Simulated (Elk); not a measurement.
## Hf₂Cu: band-structure calculation (part 2 of 2)

Hf₂Cu (I4/mmm, 3 atoms in the cell); DFT, PBEsol, all-electron APW+lo, speed of light scaled, Dirac cores, scalar-relativistic bands, no spin polarisation (Elk 11.2.3 (patched build)); R·Gmax 7.5, 14×14×14 k-mesh. The structure derives from an entry of the Crystallography Open Database. It belongs to a series of runs on one base structure; here: speed of light scaled by 0.85.

Geometry of the input (Å; fractional positions):
```
-1.5848  1.5848  5.5667
1.5848  -1.5848  5.5667
1.5848  1.5848  -5.5667
Hf 0.3400  0.3400  -0.0000
Hf 0.6600  0.6600  -0.0000
Cu 0.0000  0.0000  0.0000
```

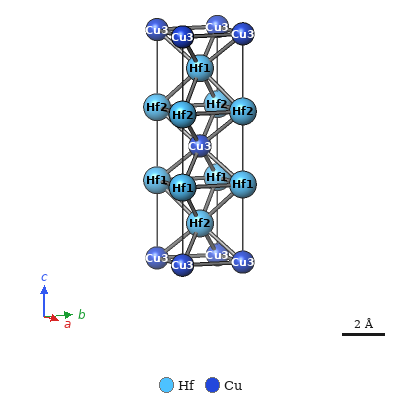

Figure 1. The structure (ball-and-stick view of the cell 2 times as large as that of the calculation, set on its symmetry axes, seen slightly off an axis; atoms are numbered from 1 in the order of the input).

### INFO.OUT, continued
```
Charges :
 core                        :    104.0000000
 valence                     :    69.00000000
 interstitial                :    5.350436250
 muffin-tins (core leakage)
  species : 1 (Hf)
   atom 1                    :    70.49950248     ( -0.2028604840E-06)
   atom 2                    :    70.49950248     ( -0.2028604840E-06)
  species : 2 (Cu)
   atom 1                    :    26.65055879     (  0.2712249806E-03)
 total in muffin-tins        :    167.6495637
 total calculated charge     :    172.9992153
 total charge                :    173.0000000
 error                       :   0.7846783907E-03

RMS change in Kohn-Sham potential (target) :   0.6412792363     (  0.1000000000E-05)
Absolute change in total energy (target)   :   0.7197066292     (  0.1000000000E-04)

[... loops left out ...]

┌──────────────────┐
│ Loop number : 20 │
└──────────────────┘

Energies :
 Fermi                       :     0.31993097923486
 sum of occupied eigenvalues :     -20008.802994232
 electron kinetic            :      38337.897717019
 core electron kinetic       :      37082.283442294
 Coulomb                     :     -70230.593901449
 Coulomb potential           :     -57434.628394779
 nuclear-nuclear             :     -3048.6639321075
 electron-nuclear            :     -76997.150212751
 Hartree                     :      9815.2202434094
 Madelung                    :     -41513.279704059
 xc potential                :     -912.07231647244
 exchange                    :     -681.90621001667
 correlation                 :     -11.279972560001
 electron entropic           :    -0.51599314920362E-03
 total energy                :     -32585.882882999

Charges :
 core                        :    104.0000000
 valence                     :    69.00000000
 interstitial                :    4.589711720
 muffin-tins (core leakage)
  species : 1 (Hf)
   atom 1                    :    70.18789082     ( -0.2593753834E-06)
   atom 2                    :    70.18789082     ( -0.2593753834E-06)
  species : 2 (Cu)
   atom 1                    :    28.03450665     (  0.2408977004E-03)
 total in muffin-tins        :    168.4102883
 total calculated charge     :    172.9992370
 total charge                :    173.0000000
 error                       :   0.7629823174E-03

RMS change in Kohn-Sham potential (target) :   0.5182989468E-07 (  0.1000000000E-05)
Absolute change in total energy (target)   :   0.5404934200E-05 (  0.1000000000E-04)

Convergence targets achieved

┌──────────────────┐
│ Loop number : 21 │
└──────────────────┘

Energies :
 Fermi                       :     0.31993097885979
 sum of occupied eigenvalues :     -20008.802991151
 electron kinetic            :      38337.897716622
 core electron kinetic       :      37082.283443233
 Coulomb                     :     -70230.593897924
 Coulomb potential           :     -57434.628395567
 nuclear-nuclear             :     -3048.6639321075
 electron-nuclear            :     -76997.150204877
 Hartree                     :      9815.2202390611
 Madelung                    :     -41513.279700140
 xc potential                :     -912.07231220552
 exchange                    :     -681.90620986538
 correlation                 :     -11.279972558650
 electron entropic           :    -0.51599313462467E-03
 total energy                :     -32585.882879719

Charges :
 core                        :    104.0000000
 valence                     :    69.00000000
 interstitial                :    4.589711780
 muffin-tins (core leakage)
  species : 1 (Hf)
   atom 1                    :    70.18789080     ( -0.2593750779E-06)
   atom 2                    :    70.18789080     ( -0.2593750779E-06)
  species : 2 (Cu)
   atom 1                    :    28.03450663     (  0.2408977026E-03)
 total in muffin-tins        :    168.4102882
 total calculated charge     :    172.9992370
 total charge                :    173.0000000
 error                       :   0.7629823187E-03

┌──────────────────────────────┐
│ Self-consistent loop stopped │
└──────────────────────────────┘

Warning : core states of species 2 leak from the muffin-tin :   0.2408977026E-03

Wrote STATE.OUT
```

### File EVALCORE.OUT
```
Species :    1 (Hf), atom :    1
 n =  1, l =  0, k =  1 :   -2483.856318
 n =  2, l =  0, k =  1 :   -432.8700139
 n =  2, l =  1, k =  1 :   -412.8884499
 n =  2, l =  1, k =  2 :   -347.0406667
 n =  3, l =  0, k =  1 :   -98.55805577
 n =  3, l =  1, k =  1 :   -89.87402350
 n =  3, l =  1, k =  2 :   -75.69077418
 n =  3, l =  2, k =  2 :   -61.68224073
 n =  3, l =  2, k =  3 :   -58.84009505
 n =  4, l =  0, k =  1 :   -19.73754110
 n =  4, l =  1, k =  1 :   -16.19632083
 n =  4, l =  1, k =  2 :   -12.91836761
 n =  4, l =  2, k =  2 :   -7.368807129
 n =  4, l =  2, k =  3 :   -6.819776097

Species :    1 (Hf), atom :    2
 n =  1, l =  0, k =  1 :   -2483.856318
 n =  2, l =  0, k =  1 :   -432.8700139
 n =  2, l =  1, k =  1 :   -412.8884499
 n =  2, l =  1, k =  2 :   -347.0406667
 n =  3, l =  0, k =  1 :   -98.55805577
 n =  3, l =  1, k =  1 :   -89.87402350
 n =  3, l =  1, k =  2 :   -75.69077418
 n =  3, l =  2, k =  2 :   -61.68224073
 n =  3, l =  2, k =  3 :   -58.84009505
 n =  4, l =  0, k =  1 :   -19.73754110
 n =  4, l =  1, k =  1 :   -16.19632083
 n =  4, l =  1, k =  2 :   -12.91836761
 n =  4, l =  2, k =  2 :   -7.368807129
 n =  4, l =  2, k =  3 :   -6.819776097

Species :    2 (Cu), atom :    1
 n =  1, l =  0, k =  1 :   -326.0108415
 n =  2, l =  0, k =  1 :   -38.95929902
 n =  2, l =  1, k =  1 :   -34.08343810
 n =  2, l =  1, k =  2 :   -33.03206939
 n =  3, l =  0, k =  1 :   -3.878544222
```

### File EFG.OUT
```
(electric field gradient tensor is in Cartesian coordinates)


Species :    1 (Hf), atom :    1

 EFG tensor :
  0.1071446156     -0.5622965640E-16  0.1312639257E-16
 -0.5622965640E-16  0.1071446156     -0.2126017404E-16
  0.1312639257E-16 -0.2126017404E-16 -0.2142892311
 trace :  -0.3608224830E-15
 eigenvalues :
 -0.2142892311      0.1071446156      0.1071446156


Species :    1 (Hf), atom :    2

 EFG tensor :
  0.1071446156     -0.5998854479E-16  0.1395840590E-16
 -0.5998854479E-16  0.1071446156     -0.2625053968E-16
  0.1395840590E-16 -0.2625053968E-16 -0.2142892311
 trace :   0.8326672685E-16
 eigenvalues :
 -0.2142892311      0.1071446156      0.1071446156


Species :    2 (Cu), atom :    1

 EFG tensor :
 -0.2191238502      0.4071542824E-17 -0.3877241657E-16
  0.4071542824E-17 -0.2191238502     -0.4510034145E-16
 -0.3877241657E-16 -0.4510034145E-16  0.4382477003
 trace :  -0.1221245327E-14
 eigenvalues :
 -0.2191238502     -0.2191238502      0.4382477003
```

### File LINENGY.OUT
```
Species : 1 (Hf), atom : 1
 APW functions :
  l = 0, energy derivative = 0 :   0.1500000000
  l = 1, energy derivative = 0 :   0.1500000000
  l = 2, energy derivative = 0 :   0.1500000000
  l = 3, energy derivative = 0 :   0.1500000000
  l = 4, energy derivative = 0 :   0.1500000000
  l = 5, energy derivative = 0 :   0.1500000000
  l = 6, energy derivative = 0 :   0.1500000000
  l = 7, energy derivative = 0 :   0.1500000000
  l = 8, energy derivative = 0 :   0.1500000000
 local-orbital functions :
  l.o. = 1, l = 0, energy derivative = 0 :   0.1500000000
  l.o. = 1, l = 0, energy derivative = 1 :   0.1500000000
  l.o. = 2, l = 1, energy derivative = 0 :   0.1500000000
  l.o. = 2, l = 1, energy derivative = 1 :   0.1500000000
  l.o. = 3, l = 2, energy derivative = 0 :   0.1500000000
  l.o. = 3, l = 2, energy derivative = 1 :   0.1500000000
  l.o. = 4, l = 3, energy derivative = 0 :   0.1500000000
  l.o. = 4, l = 3, energy derivative = 1 :   0.1500000000
  l.o. = 5, l = 3, energy derivative = 0 :   0.1500000000
  l.o. = 5, l = 3, energy derivative = 0 :  -0.3420764718E-01
  l.o. = 6, l = 0, energy derivative = 0 :   0.1500000000
  l.o. = 6, l = 0, energy derivative = 0 :   -2.185763030
  l.o. = 7, l = 1, energy derivative = 0 :   0.1500000000
  l.o. = 7, l = 1, energy derivative = 0 :  -0.8318993660
  l.o. = 8, l = 3, energy derivative = 0 :   0.1500000000
  l.o. = 8, l = 3, energy derivative = 1 :   0.1500000000
  l.o. = 8, l = 3, energy derivative = 2 :   0.1500000000

Species : 1 (Hf), atom : 2
 APW functions :
  l = 0, energy derivative = 0 :   0.1500000000
  l = 1, energy derivative = 0 :   0.1500000000
  l = 2, energy derivative = 0 :   0.1500000000
  l = 3, energy derivative = 0 :   0.1500000000
  l = 4, energy derivative = 0 :   0.1500000000
  l = 5, energy derivative = 0 :   0.1500000000
  l = 6, energy derivative = 0 :   0.1500000000
  l = 7, energy derivative = 0 :   0.1500000000
  l = 8, energy derivative = 0 :   0.1500000000
 local-orbital functions :
  l.o. = 1, l = 0, energy derivative = 0 :   0.1500000000
  l.o. = 1, l = 0, energy derivative = 1 :   0.1500000000
  l.o. = 2, l = 1, energy derivative = 0 :   0.1500000000
  l.o. = 2, l = 1, energy derivative = 1 :   0.1500000000
  l.o. = 3, l = 2, energy derivative = 0 :   0.1500000000
  l.o. = 3, l = 2, energy derivative = 1 :   0.1500000000
  l.o. = 4, l = 3, energy derivative = 0 :   0.1500000000
  l.o. = 4, l = 3, energy derivative = 1 :   0.1500000000
  l.o. = 5, l = 3, energy derivative = 0 :   0.1500000000
  l.o. = 5, l = 3, energy derivative = 0 :  -0.3420764718E-01
  l.o. = 6, l = 0, energy derivative = 0 :   0.1500000000
  l.o. = 6, l = 0, energy derivative = 0 :   -2.185763030
  l.o. = 7, l = 1, energy derivative = 0 :   0.1500000000
  l.o. = 7, l = 1, energy derivative = 0 :  -0.8318993660
  l.o. = 8, l = 3, energy derivative = 0 :   0.1500000000
  l.o. = 8, l = 3, energy derivative = 1 :   0.1500000000
  l.o. = 8, l = 3, energy derivative = 2 :   0.1500000000

Species : 2 (Cu), atom : 1
 APW functions :
  l = 0, energy derivative = 0 :   0.1500000000
  l = 1, energy derivative = 0 :   0.1500000000
  l = 2, energy derivative = 0 :   0.1500000000
  l = 3, energy derivative = 0 :   0.1500000000
  l = 4, energy derivative = 0 :   0.1500000000
  l = 5, energy derivative = 0 :   0.1500000000
  l = 6, energy derivative = 0 :   0.1500000000
  l = 7, energy derivative = 0 :   0.1500000000
  l = 8, energy derivative = 0 :   0.1500000000
 local-orbital functions :
  l.o. = 1, l = 0, energy derivative = 0 :   0.1500000000
  l.o. = 1, l = 0, energy derivative = 1 :   0.1500000000
  l.o. = 2, l = 1, energy derivative = 0 :   0.1500000000
  l.o. = 2, l = 1, energy derivative = 1 :   0.1500000000
  l.o. = 3, l = 2, energy derivative = 0 :   0.1500000000
  l.o. = 3, l = 2, energy derivative = 1 :   0.1500000000
  l.o. = 4, l = 1, energy derivative = 0 :   0.1500000000
  l.o. = 4, l = 1, energy derivative = 0 :   -2.276445661
  l.o. = 5, l = 2, energy derivative = 0 :   0.1500000000
  l.o. = 5, l = 2, energy derivative = 0 :   0.2251372494
  l.o. = 6, l = 2, energy derivative = 0 :   0.1500000000
  l.o. = 6, l = 2, energy derivative = 1 :   0.1500000000
  l.o. = 6, l = 2, energy derivative = 2 :   0.1500000000
```

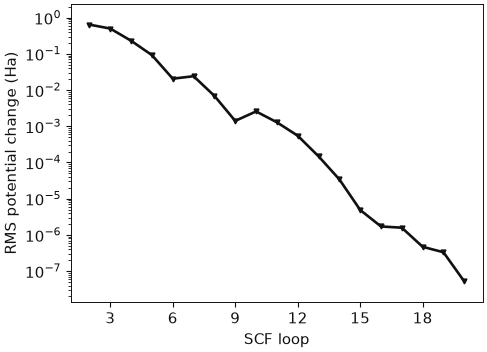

Figure 2. Convergence of the self-consistent field: RMS potential change against the SCF loop. The residual falls almost steadily, with no more than small rises.

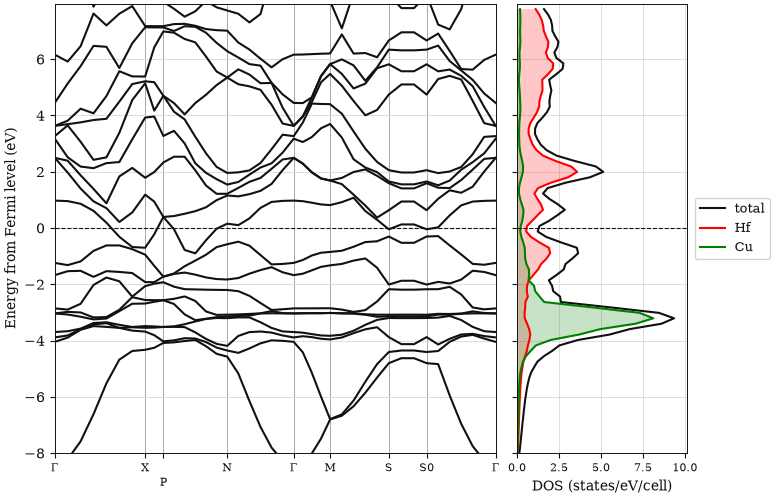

Figure 3. Band structure along Γ–X–P–N–Γ–M–S–S0–Γ and density of states (resolved by atom and angular momentum inside the muffin-tin spheres), with energies from the Fermi level. Bands cross the Fermi level: a metal at this level of theory.

### Key numbers

- outcome: converged
- space group (tolerance 0.01 Å): I4/mmm (139)
- total energy: −32585.882880 hartree
- Fermi energy: 0.319931 hartree
- electronic character: metal
- hardware: 1 thread of Arm Neoverse V1, 24 GiB of memory available, shared host
- wall time: 4.4 min
- peak memory: 0.22 GiB

The program warns: core states of species 2 leak from the muffin-tin. Spin–orbit coupling is left out, which matters for Hf.
